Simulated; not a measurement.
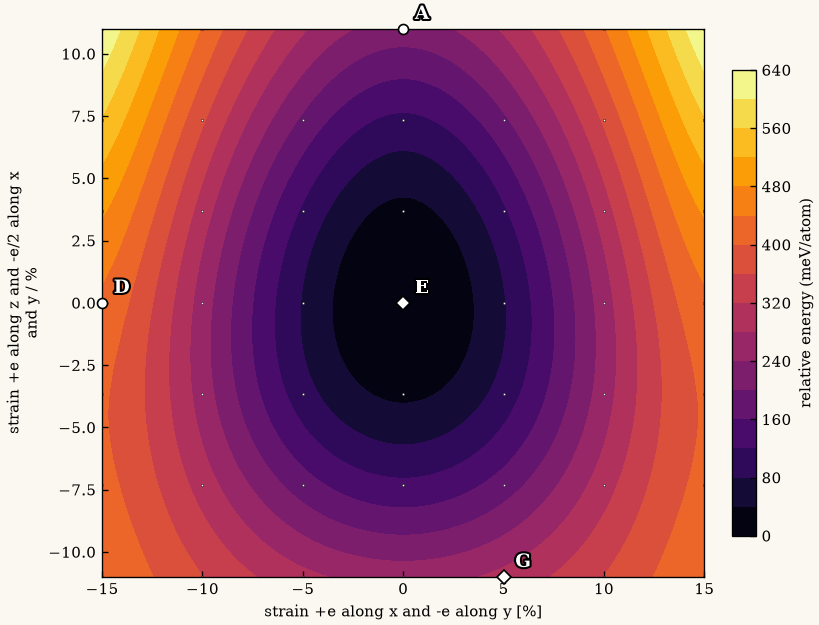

Mo (Im-3m, No. 229; 1 atom in the cell). The energy is mapped over two homogeneous strains (x, y and z along the cube axes). First axis: strain +e along x and -e along y. Second axis: strain +e along z and -e/2 along x and y. Nothing is relaxed (symmetry fixes all fractional coordinates). The scan uses a 7 × 7 grid; 28 points were computed and 21 follow by symmetry. Points are written as (first, second). All energies are given in meV/atom relative to the lowest grid point. These are results of DFT LDA, scalar-relativistic, plane waves, PAW, not measurements. Settings: cutoff 420 eV, k-mesh 20×20×20, gaussian smearing 0.15 eV, no spin polarisation.

The picture shows filled contours, dots at the grid points, lettered points. Between grid points the surface is interpolated.

Q: Is E the lowest point of the computed grid?

A: Yes. E, at (0 %, 0.0 %), has the lowest energy of the grid.

Q: Which space group has the cell at each letter?

A: A: I4/mmm; D: Immm; E: Im-3m; G: Immm.

PAW datasets: the set soft_1.

Run time: the run behind this took 8.6 min (wall time) on one thread of Arm Neoverse N1. Launch command: `dft run input.yaml --threads 1 --pin off --max-ram 2048MiB --backend cpu --events-out ev --progress --plain --runs-dir out`. The host was shared with other jobs. The program was a development build.
